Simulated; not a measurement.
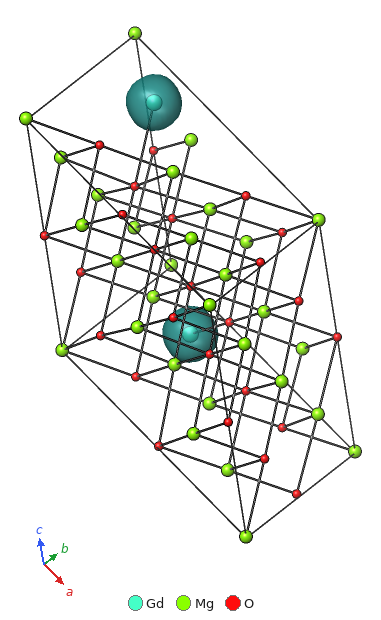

Figure 1: GdMg15O16 (cell with a defect). Isosurfaces of the spin density (up minus down) at +1 (teal) and −1 e/Å³ (pink), seen slightly off an axis. Sticks mark near contacts.

The SCF solution may not be the lowest one; spin-polarised.

Theory: DFT PBEsol, scalar-relativistic, plane waves, PAW.

The density is the valence pseudo-density of a PAW calculation; it isn't the true density close to the nuclei.

Where is the spin, and how is it ordered?

Answer. The spin density sits on Gd: +6.4 μB in one cell of 32 atoms: a single local moment. The cell of the calculation (32 atoms) carries 7.2 μB of net spin moment. Only one sign reaches the isovalue.

The PBEsol relaxation behind this (32 atoms in its input) took 40 s on 8 threads of Arm Neoverse V1, with a peak memory of 1.5 GiB. The host was shared, so the time is rough. The program was a development build.
